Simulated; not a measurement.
# NaI (Fm-3m): equation of state

How stiff is NaI in PBE, and what volume does it want? The cell is scaled to several volumes.

Everything below comes from runs of the program. Logs are shortened: lines on timing, memory, paths and dates and some standing lists are left out, and cuts for length are marked.

**1. The crystal as given**

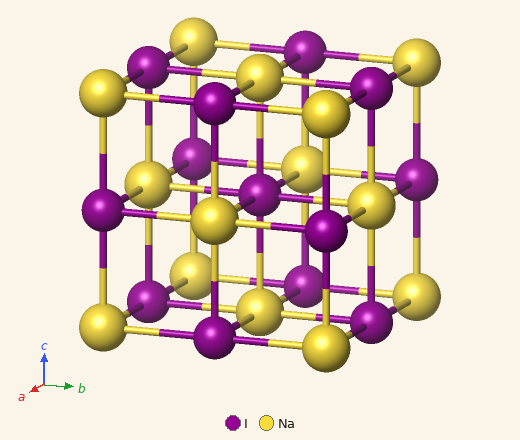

The structure, seen slightly off an axis (iodine purple, sodium yellow).

**2. Single point, PBE, 31.87 Å³/atom (volume scaled by 0.94)**

Contents of input.yaml:

```yaml
crystal:
  lattice:
    - [0.0, 3.1703324822, 3.1703324822]
    - [3.1703324822, 0.0, 3.1703324822]
    - [3.1703324822, 3.1703324822, 0.0]
  atoms:
    - { symbol: I, position: [0.5, 0.5, 0.5] }
    - { symbol: Na, position: [0.0, 0.0, 0.0] }
hamiltonian:
  xc: pbe
  pseudopotentials: { kind: paw }
kpoints:
  mp_grid: { grid: [7, 7, 7] }
scf:
  occupations: { method: fermi_dirac, width: 0.05 }
output:
  forces: true
  stress: true
  eigenvalues: true
```

Potentials or basis: built-in PAW.

Command:

```sh
dft run input.yaml --threads 2 --pin off --max-ram 5120MiB --backend cpu --events-out ev --progress --plain --runs-dir out
```

The program printed:

```text
Warning: RAYON_NUM_THREADS=2 ignored (pool sized by the plan → 2); use --threads N
Engine: dft, aarch64-unknown-linux-gnu
Pseudopotentials: kind: paw
Pseudopotential: I, paw, valence charge 17, recommended cutoff 420 eV (normal), I.paw
Pseudopotential: Na, paw, valence charge 9, recommended cutoff 420 eV (normal), Na.paw
Functional definition: PBE
  parameter kappa = 0.804
  parameter beta = 0.06672455060314922
  exchange = pbe_x(kappa = kappa, mu = beta*pi^2/3)
  correlation = pbe_c(beta = beta)
Crystal: 2 atoms, lattice volume = 63.730 Å³
Basis set: ecut = 420 eV, 1243 PW (Γ), exchange–correlation on 60×60×60 points (8 copies of the dense FFT grid, shifted against one another)
Bands: 17, of which v1, the nominal top of the filled ones, is band 13 counted from 1 (12 counted from 0)
Symmetry: 48 space group operations
Space group: Fm-3m (ITA 225), of the structure as read, at distance tolerance 4.0e-5 Å
k-points: 20 of 343
Non-local potential: I, projectors of the file, l = 0: 2, l = 1: 2, l = 2: 2, l = 3: 2
Non-local potential: Na, projectors of the file, l = 0: 3, l = 1: 2, l = 2: 1
PAW form: soft (Blöchl's): semilocal exchange-correlation on the pseudo side does not see the compensation charge
PAW one-centre angular grid: I, 590 points (default); XC on 64 Gauss nodes
PAW one-centre angular grid: Na, 110 points (default); XC on 64 Gauss nodes
Initial density: superposition of atomic densities (neutral atoms: chi_scale 0, normalization atom), corrected by the library's trained network
Initial wavefunctions: pseudopotential atomic-orbital guess
Functional: x = pbe(κ = 0.804, μ = 0.2195149727645171), c = pbe(β = 0.06672455060314922)
SCF iter   1: F=—  HF=-9001.857519 eV  |F-HF|=—  |Δ(HF+E_count)|=         —  Δρ=5.88e-4  dr2=4.53e-4  ethr=1.77e-3  ⟨swp⟩=6.0  Hψ=1828  notcnv=0
preconditioner: auto → none  [insulator: Δε(μ)=3.818 eV  Ē_g=10.823 eV  σ=0.050 eV  W_gap=1.00  n_scr=14 (ndim 8)  ℏωp=13.2 eV  f_vac=0.049  D(μ)=0.00/eV (n_scr^D=0)  ε∞_Penn≈2.5]
SCF iter   2: F=—  HF=-9001.857831 eV  |F-HF|=—  |Δ(HF+E_count)|=   3.12e-4  Δρ=8.40e-4  dr2=1.06e-3  ethr=1.74e-6  ⟨swp⟩=2.9  Hψ=857  notcnv=0
SCF iter   3: F=—  HF=-9001.857586 eV  |F-HF|=—  |Δ(HF+E_count)|=   2.44e-4  Δρ=5.13e-4  dr2=3.92e-4  ethr=1.74e-6  ⟨swp⟩=2.0  Hψ=410  notcnv=0
SCF iter   4: F=—  HF=-9001.857501 eV  |F-HF|=—  |Δ(HF+E_count)|=   8.55e-5  Δρ=2.91e-4  dr2=1.25e-4  ethr=1.51e-6  ⟨swp⟩=1.1  Hψ=344  notcnv=0
SCF iter   5: F=—  HF=-9001.857469 eV  |F-HF|=—  |Δ(HF+E_count)|=   3.17e-5  Δρ=1.41e-4  dr2=2.13e-5  ethr=4.81e-7  ⟨swp⟩=2.0  Hψ=413  notcnv=0
SCF iter   6: F=—  HF=-9001.857542 eV  |F-HF|=—  |Δ(HF+E_count)|=   7.35e-5  Δρ=3.14e-4  dr2=1.46e-4  ethr=8.20e-8  ⟨swp⟩=3.0  Hψ=634  notcnv=0
SCF iter   7: F=—  HF=-9001.857485 eV  |F-HF|=—  |Δ(HF+E_count)|=   5.75e-5  Δρ=5.25e-5  dr2=4.28e-6  ethr=8.20e-8  ⟨swp⟩=2.0  Hψ=580  notcnv=0
SCF iter   8: F=-9001.857483 eV  HF=-9001.857483 eV  |F-HF|=4.75e-9  |Δ(HF+E_count)|=   1.71e-6  Δρ=2.55e-6  dr2=2.56e-9  ethr=3.85e-10  ⟨swp⟩=5.2  Hψ=1749  notcnv=0
SCF 1 converged in 8 iterations: F = -9001.857483 eV  dr2 = 2.56e-9
SCF converged after 8 iterations
Free energy (F): -9001.857483 eV
Harris-Foulkes:  -9001.857483 eV  (|F-HF|=4.75e-9)
Internal energy: -9001.857483 eV  (E = F + TS)
E sigma→0 (E₀):  -9001.857483 eV
Fermi energy:    5.589417 eV
--- Per-component energies (eV) ---
  E_band       = -600.205297
  E_kinetic    = 310.405743
  E_local      = -3270.795184  (includes V_loc(G=0)·N_el)
  E_nonlocal   = 25.100366
  E_hartree    = 1486.310877
  E_xc         = -167.598722
  E_vxc        = -179.445557  (∫ρ·V_xc dr)
  E_paw        = -5080.378386  (= ΣΔE_a)
  E_vpaw       = -458.089690  (= ΣTr[D̂ρ^β])
  E_aug_tail   = -0.000038  (compensation charges beyond the density's cutoff)
  E_ewald      = -2304.902140
  E_smearing   = -0.000000  (= −TS)
  E_closure    = -0.000000  (closes the sum)
  Σ components = -9001.857483   (vs F -9001.857483, Δ=0.00e0)
--- Forces (eV/Å), atoms counted from 1 ---
  atom   1  I      0.00000000    -0.00000000    -0.00000000
  atom   2  Na    -0.00000000     0.00000000    -0.00000000
  max |Σ_I F_I| component: 5.64e-29 eV/Å
--- Stress (GPa, compression-positive) ---
        1.635466      -0.000000      -0.000000
        0.000000       1.635466       0.000000
       -0.000000       0.000000       1.635466
  P = ⅓ Tr σ = 1.6355 GPa (16.355 kbar)
--- Band table (eV; the first three rows and the last of 20) ---
  k-point 0: bands = ["-46.8360", "-39.5019", "-39.5019", "-39.4977", "-39.4977", "-39.4977", "-18.7521", "-18.7521", "-18.7521", "-7.5631", "3.6225", "3.6225", "3.6225", "7.4412", "11.5825", "11.5825", "11.5825"]
  k-point 1: bands = ["-46.8360", "-39.5019", "-39.5019", "-39.4977", "-39.4977", "-39.4977", "-18.7535", "-18.7522", "-18.7522", "-7.4974", "2.9880", "3.5571", "3.5571", "8.1159", "11.1615", "11.7786", "11.7786"]
  k-point 2: bands = ["-46.8360", "-39.5019", "-39.5019", "-39.4977", "-39.4976", "-39.4976", "-18.7566", "-18.7523", "-18.7523", "-7.3415", "1.9594", "3.4192", "3.4192", "8.7798", "11.5226", "11.5531", "11.5531"]
  k-point 19: bands = ["-46.8359", "-39.5019", "-39.5018", "-39.4977", "-39.4976", "-39.4974", "-18.7562", "-18.7562", "-18.7540", "-7.0933", "1.9659", "2.0352", "2.7755", "9.4494", "10.7513", "11.7051", "12.0940"]
```

Run time: 0.88 s. Hardware: 2 threads of Arm Neoverse V1, shared host; peak memory 0.3 GiB.

Results:

```
Free energy            : -9001.8575 eV
Pressure               : 1.6 GPa
Band gap on the k mesh : 3.82 eV, direct
```

Caveat: odd divisions of the mesh miss points on the zone boundary, where band edges often lie, so the gap on the mesh can be too wide; spin-orbit coupling is left out, which moves the levels of the heavy elements.

**3. Single point, PBE, 32.54 Å³/atom (volume scaled by 0.96)**

input.yaml, as its differences from that of step 2:

```diff
@@ -2,5 +2,5 @@
   lattice:
-    - [0.0, 3.1703324822, 3.1703324822]
-    - [3.1703324822, 0.0, 3.1703324822]
-    - [3.1703324822, 3.1703324822, 0.0]
+    - [0.0, 3.1926595029, 3.1926595029]
+    - [3.1926595029, 0.0, 3.1926595029]
+    - [3.1926595029, 3.1926595029, 0.0]
   atoms:
```

Potentials or basis: built-in PAW.

Command:

```sh
dft run input.yaml --threads 2 --pin off --max-ram 5120MiB --backend cpu --events-out ev --progress --plain --runs-dir out
```

Run time: 1 s. Hardware: 2 threads of Arm Neoverse V1, shared host; peak memory 0.31 GiB.

The run converged. Its results:

```yaml
Free_energy: -9001.8694 eV
Pressure: 1.2 GPa
Band_gap_on_the_k_mesh: 3.76 eV, direct
```

Caveat: odd divisions of the mesh miss points on the zone boundary, where band edges often lie, so the gap on the mesh can be too wide; spin-orbit coupling is left out, which moves the levels of the heavy elements.

**4. Single point, PBE, 33.22 Å³/atom (volume scaled by 0.98)**

input.yaml, as its differences from that of step 3:

```diff
@@ -2,5 +2,5 @@
   lattice:
-    - [0.0, 3.1926595029, 3.1926595029]
-    - [3.1926595029, 0.0, 3.1926595029]
-    - [3.1926595029, 3.1926595029, 0.0]
+    - [0.0, 3.2146785402, 3.2146785402]
+    - [3.2146785402, 0.0, 3.2146785402]
+    - [3.2146785402, 3.2146785402, 0.0]
   atoms:
```

Command:

```sh
dft run input.yaml --threads 2 --pin off --max-ram 5120MiB --backend cpu --events-out ev --progress --plain --runs-dir out
```

It took 0.98 s on 2 threads of Arm Neoverse V1, shared host; peak memory 0.31 GiB.

It converged, with:

```yaml
Free_energy: -9001.8776 eV
Pressure: 0.8 GPa
Band_gap_on_the_k_mesh: 3.70 eV, direct
```

Caveat: odd divisions of the mesh miss points on the zone boundary, where band edges often lie, so the gap on the mesh can be too wide; spin-orbit coupling is left out, which moves the levels of the heavy elements.

**5. Single point, PBE, 33.90 Å³/atom**

input.yaml, as its differences from that of step 4:

```diff
@@ -2,5 +2,5 @@
   lattice:
-    - [0.0, 3.2146785402, 3.2146785402]
-    - [3.2146785402, 0.0, 3.2146785402]
-    - [3.2146785402, 3.2146785402, 0.0]
+    - [0.0, 3.2364, 3.2364]
+    - [3.2364, 0.0, 3.2364]
+    - [3.2364, 3.2364, 0.0]
   atoms:
```

Command:

```sh
dft run input.yaml --threads 2 --pin off --max-ram 5120MiB --backend cpu --events-out ev --progress --plain --runs-dir out
```

It took 0.98 s on 2 threads of Arm Neoverse V1, shared host; peak memory 0.31 GiB.

It converged, with:

* Free energy: -9001.8827 eV
* Pressure: 0.4 GPa
* Band gap on the k mesh: 3.64 eV, direct

Caveat: odd divisions of the mesh miss points on the zone boundary, where band edges often lie, so the gap on the mesh can be too wide; spin-orbit coupling is left out, which moves the levels of the heavy elements.

**6. Single point, PBE, 34.58 Å³/atom (volume scaled by 1.02)**

input.yaml, as its differences from that of step 5:

```diff
@@ -2,5 +2,5 @@
   lattice:
-    - [0.0, 3.2364, 3.2364]
-    - [3.2364, 0.0, 3.2364]
-    - [3.2364, 3.2364, 0.0]
+    - [0.0, 3.2578337372, 3.2578337372]
+    - [3.2578337372, 0.0, 3.2578337372]
+    - [3.2578337372, 3.2578337372, 0.0]
   atoms:
@@ -19 +19,5 @@
   eigenvalues: true
+  write_density: true
+  write_potential: true
+  elf: true
+  volumetric_format: npy
```

Potentials or basis: built-in PAW.

Command:

```sh
dft run input.yaml --threads 2 --pin off --max-ram 5120MiB --backend cpu --events-out ev --progress --plain --runs-dir out
```

It took 1.2 s on 2 threads of Arm Neoverse V1, shared host; peak memory 0.31 GiB.

Results (log left out):

| Quantity | Value |
| --- | --- |
| Free energy | -9001.8848 eV |
| Pressure | 0.1 GPa |
| Band gap on the k mesh | 3.59 eV, direct |

Caveat: odd divisions of the mesh miss points on the zone boundary, where band edges often lie, so the gap on the mesh can be too wide; spin-orbit coupling is left out, which moves the levels of the heavy elements.

**7. Single point, PBE, 35.25 Å³/atom (volume scaled by 1.04)**

input.yaml, as its differences from that of step 6:

```diff
@@ -2,5 +2,5 @@
   lattice:
-    - [0.0, 3.2578337372, 3.2578337372]
-    - [3.2578337372, 0.0, 3.2578337372]
-    - [3.2578337372, 3.2578337372, 0.0]
+    - [0.0, 3.2789890945, 3.2789890945]
+    - [3.2789890945, 0.0, 3.2789890945]
+    - [3.2789890945, 3.2789890945, 0.0]
   atoms:
```

Command:

```sh
dft run input.yaml --threads 2 --pin off --max-ram 5120MiB --backend cpu --events-out ev --progress --plain --runs-dir out
```

Wall time 1.2 s (2 threads of Arm Neoverse V1, shared host); peak memory 0.32 GiB.

The run converged. Its results:

| Item | Value |
| --- | --- |
| Free energy | -9001.8844 eV |
| Pressure | -0.2 GPa |
| Band gap on the k mesh | 3.54 eV, direct |

Caveat: odd divisions of the mesh miss points on the zone boundary, where band edges often lie, so the gap on the mesh can be too wide; spin-orbit coupling is left out, which moves the levels of the heavy elements.

**8. Single point, PBE, 35.93 Å³/atom (volume scaled by 1.06)**

input.yaml, as its differences from that of step 7:

```diff
@@ -2,5 +2,5 @@
   lattice:
-    - [0.0, 3.2789890945, 3.2789890945]
-    - [3.2789890945, 0.0, 3.2789890945]
-    - [3.2789890945, 3.2789890945, 0.0]
+    - [0.0, 3.2998749385, 3.2998749385]
+    - [3.2998749385, 0.0, 3.2998749385]
+    - [3.2998749385, 3.2998749385, 0.0]
   atoms:
```

Potentials or basis: built-in PAW.

Command:

```sh
dft run input.yaml --threads 2 --pin off --max-ram 5120MiB --backend cpu --events-out ev --progress --plain --runs-dir out
```

The program printed:

```text
Warning: RAYON_NUM_THREADS=2 ignored (pool sized by the plan → 2); use --threads N
[... 9 set-up lines as earlier in the session ...]
Crystal: 2 atoms, lattice volume = 71.866 Å³
Basis set: ecut = 420 eV, 1411 PW (Γ), exchange–correlation on 64×64×64 points (8 copies of the dense FFT grid, shifted against one another)
Bands: 17, of which v1, the nominal top of the filled ones, is band 13 counted from 1 (12 counted from 0)
[... 1 set-up line as earlier in the session ...]
Space group: Fm-3m (ITA 225), of the structure as read, at distance tolerance 4.2e-5 Å
k-points: 20 of 343
[... 8 set-up lines as earlier in the session ...]
SCF iter   1: F=—  HF=-9001.881813 eV  |F-HF|=—  |Δ(HF+E_count)|=         —  Δρ=5.19e-4  dr2=4.09e-4  ethr=1.77e-3  ⟨swp⟩=6.0  Hψ=1820  notcnv=0
preconditioner: auto → none  [insulator: Δε(μ)=3.494 eV  Ē_g=10.384 eV  σ=0.050 eV  W_gap=1.00  n_scr=14 (ndim 8)  ℏωp=12.4 eV  f_vac=0.093  D(μ)=0.00/eV (n_scr^D=0)  ε∞_Penn≈2.4]
SCF iter   2: F=—  HF=-9001.881963 eV  |F-HF|=—  |Δ(HF+E_count)|=   1.50e-4  Δρ=7.60e-4  dr2=9.85e-4  ethr=1.57e-6  ⟨swp⟩=3.2  Hψ=891  notcnv=0
SCF iter   3: F=—  HF=-9001.881723 eV  |F-HF|=—  |Δ(HF+E_count)|=   2.41e-4  Δρ=4.54e-4  dr2=3.50e-4  ethr=1.57e-6  ⟨swp⟩=2.0  Hψ=421  notcnv=0
SCF iter   4: F=—  HF=-9001.881634 eV  |F-HF|=—  |Δ(HF+E_count)|=   8.89e-5  Δρ=1.53e-4  dr2=3.75e-5  ethr=1.35e-6  ⟨swp⟩=2.0  Hψ=419  notcnv=0
SCF iter   5: F=—  HF=-9001.881641 eV  |F-HF|=—  |Δ(HF+E_count)|=   6.92e-6  Δρ=1.11e-5  dr2=6.82e-8  ethr=1.44e-7  ⟨swp⟩=3.0  Hψ=515  notcnv=0
SCF iter   6: F=-9001.881641 eV  HF=-9001.881641 eV  |F-HF|=7.43e-9  |Δ(HF+E_count)|=   2.15e-9  Δρ=3.89e-6  dr2=7.22e-9  ethr=2.62e-10  ⟨swp⟩=7.6  Hψ=2390  notcnv=0
SCF 1 converged in 6 iterations: F = -9001.881641 eV  dr2 = 7.22e-9
SCF converged after 6 iterations
Free energy (F): -9001.881641 eV
Harris-Foulkes:  -9001.881641 eV  (|F-HF|=7.43e-9)
Internal energy: -9001.881641 eV  (E = F + TS)
E sigma→0 (E₀):  -9001.881641 eV
Fermi energy:    4.333483 eV
--- Per-component energies (eV) ---
  E_band       = -627.055889
  E_kinetic    = 309.323525
  E_local      = -3424.057629  (includes V_loc(G=0)·N_el)
  E_nonlocal   = 24.858761
  E_hartree    = 1549.788527
  E_xc         = -167.056329
  E_vxc        = -178.703097  (∫ρ·V_xc dr)
  E_paw        = -5080.319349  (= ΣΔE_a)
  E_vpaw       = -458.048942  (= ΣTr[D̂ρ^β])
  E_aug_tail   = -0.000038  (compensation charges beyond the density's cutoff)
  E_ewald      = -2214.419109
  E_smearing   = -0.000000  (= −TS)
  E_closure    = 0.000000  (closes the sum)
  Σ components = -9001.881641   (vs F -9001.881641, Δ=0.00e0)
--- Forces (eV/Å), atoms counted from 1 ---
  atom   1  I      0.00000000    -0.00000000    -0.00000000
  atom   2  Na    -0.00000000     0.00000000     0.00000000
  max |Σ_I F_I| component: 3.75e-29 eV/Å
--- Stress (GPa, compression-positive) ---
       -0.452739       0.000000       0.000000
       -0.000000      -0.452739      -0.000000
       -0.000000      -0.000000      -0.452739
  P = ⅓ Tr σ = -0.4527 GPa (-4.527 kbar)
--- Band table (eV; the first three rows and the last of 20) ---
  k-point 0: bands = ["-48.0826", "-40.4712", "-40.4712", "-40.4683", "-40.4683", "-40.4683", "-19.9943", "-19.9943", "-19.9943", "-8.3576", "2.5186", "2.5186", "2.5186", "6.0152", "10.4713", "10.4713", "10.4713"]
  k-point 1: bands = ["-48.0826", "-40.4712", "-40.4712", "-40.4683", "-40.4683", "-40.4683", "-19.9951", "-19.9944", "-19.9944", "-8.3111", "1.9984", "2.4688", "2.4688", "6.6274", "10.0302", "10.6268", "10.6268"]
  k-point 2: bands = ["-48.0826", "-40.4712", "-40.4712", "-40.4683", "-40.4683", "-40.4683", "-19.9967", "-19.9945", "-19.9945", "-8.2024", "1.1491", "2.3627", "2.3627", "7.4402", "10.0195", "10.3358", "10.3358"]
  k-point 19: bands = ["-48.0825", "-40.4712", "-40.4712", "-40.4683", "-40.4682", "-40.4682", "-19.9966", "-19.9965", "-19.9954", "-8.0303", "1.1822", "1.2356", "1.8442", "8.1385", "9.4586", "10.3466", "10.6925"]
```

rho_z.tsv:

```text
# z_ang	rho[e/angstrom^3]
# format = dft-planar-average/11
# lattice	0.000000000	3.299874938	3.299874938
# lattice	3.299874938	0.000000000	3.299874938
# lattice	3.299874938	3.299874938	0.000000000
# sites	2
# site	53	3.299874938	3.299874938	3.299874938
# site	11	0.000000000	0.000000000	0.000000000
0.000000	6.201216e-1
0.145835	5.738287e-1
0.291670	4.526871e-1
0.437506	3.035680e-1
0.583341	1.804660e-1
0.729176	1.139261e-1
[... 24 lines left out ...]
4.375057	4.526871e-1
4.520893	5.738287e-1
```

v_z.tsv:

```text
# z_ang	v_es[eV]	v_tot[eV]
# format = dft-planar-average/11
# xc	pbe
# density_cutoff_ev	1680
# datasets	I=:simpson_from_first_knot:soft	Na=:simpson_from_first_knot:soft
# lattice	0.000000000	3.299874938	3.299874938
# lattice	3.299874938	0.000000000	3.299874938
# lattice	3.299874938	3.299874938	0.000000000
# sites	2
# site	53	3.299874938	3.299874938	3.299874938
# site	11	0.000000000	0.000000000	0.000000000
0.000000	2.113890e0	-4.376521e0
0.145835	2.331202e0	-4.157174e0
0.291670	2.928824e0	-3.553511e0
0.437506	3.750716e0	-2.725734e0
0.583341	4.572592e0	-1.902224e0
0.729176	5.176357e0	-1.315013e0
[... 24 lines left out ...]
4.375057	2.928824e0	-3.553511e0
4.520893	2.331202e0	-4.157174e0
```

It took 1.1 s on 2 threads of Arm Neoverse V1, shared host; peak memory 0.32 GiB.

What came out:

| Item | Value |
| --- | --- |
| Free energy | -9001.8816 eV |
| Pressure | -0.5 GPa |
| Band gap on the k mesh | 3.50 eV, direct |

Caveat: odd divisions of the mesh miss points on the zone boundary, where band edges often lie, so the gap on the mesh can be too wide; spin-orbit coupling is left out, which moves the levels of the heavy elements.

**9. Equation of state, PBE**

Potentials or basis: built-in PAW.

This step only gathers the single runs of the series.

What came out:

```yaml
Equilibrium_volume: 34.79 Å³/atom
Bulk_modulus: 15.1 GPa
Pressure_derivative_of_the_bulk_modulus: 4.7
```

Energy against volume, from the lowest point:
```tsv
volume (Å³/atom)	energy (meV/atom)
31.865	13.68
32.543	7.73
33.221	3.59
33.899	1.07
34.577	0.00
35.255	0.22
35.933	1.60
```

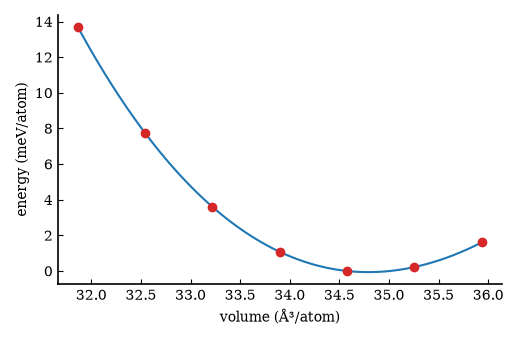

The points and the Birch-Murnaghan fit.

The run has no spin-orbit coupling, so splittings on I are missing. Zero-point motion and thermal expansion aren't in these numbers.
